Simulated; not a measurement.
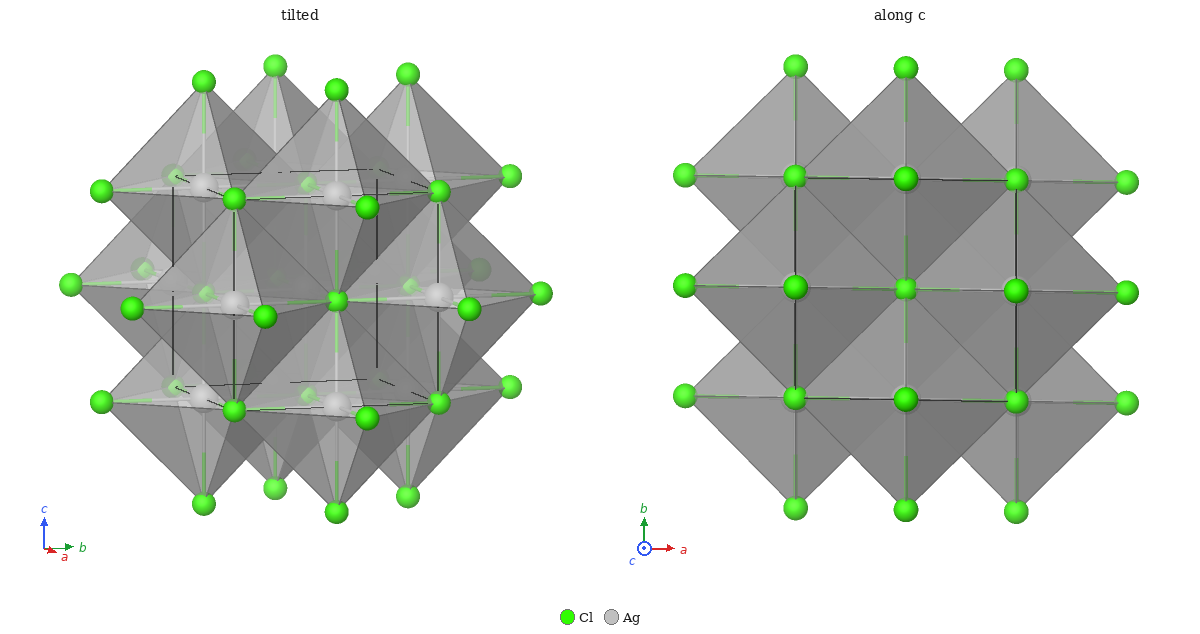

The crystal in a polyhedral representation, seen slightly off an axis and along the c axis. The edges of the drawn cell (a repeat of the simulation cell) are marked. Some atoms of the next cells are drawn as well.

AgCl, a = 5.592 Å, b = 5.592 Å, c = 5.544 Å, α = 89.99°, β = 89.99°, γ = 90.93°. Strictly the space group is Immm (No. 71, within 0.01 Å). It is a distorted form of a face-centred cubic structure, space group Fm-3m (No. 225) within 0.25 Å: rock salt (NaCl type). The model was built from a structure listed in the Materials Project. The cell was then strained or its atoms displaced on purpose. It was run through an electronic-structure code as a DFT input.

This one geometry was computed with an electronic-structure code (DFT, plane waves, PAW) at three levels of theory: HSE06, r2SCAN and PBE. It was relaxed with r2SCAN and then strained.

Q: Which level gives the highest pressure at this volume, and what does that say about its equilibrium volume?

A: Highest: HSE06 (0.7 GPa) and PBE (0.9 GPa), which points to the largest equilibrium volume. Lowest, with the smallest volume: r2SCAN (-0.8 GPa). Levels within 0.5 GPa of each other can't be told apart.

Q: How does the band gap change with the level of theory?

A: PBE: a gap of 0.89 eV, indirect; r2SCAN: a gap of 1.45 eV, indirect; HSE06: a gap of 2.39 eV, indirect.

Q: Collect the results in a table.

A:
| level | cutoff (eV) | k-mesh of the run's cell | gap (eV) | pressure (GPa) |
| --- | --- | --- | --- | --- |
| HSE06 | 420 | 4×4×4 | 2.39 | 0.7 |
| r2SCAN | 500 | 6×6×6 | 1.45 | -0.8 |
| PBE | 420 | 6×6×6 | 0.89 | 0.9 |

Gaps are taken on the k-mesh, the band path or extra points of each run.

Wall time of the runs with 4 atoms in the input: PBE single point, 5.3 s; r2SCAN single point, 12 s; HSE06 single point, 73 s. They ran on 4 threads of Arm Neoverse V1. Launch command: `dft run input.yaml --threads 4 --pin off --max-ram 4608MiB --backend cpu --events-out ev --progress --plain --runs-dir out`. Each time covers all that its run computed. The hosts were shared, and the program was a development build.
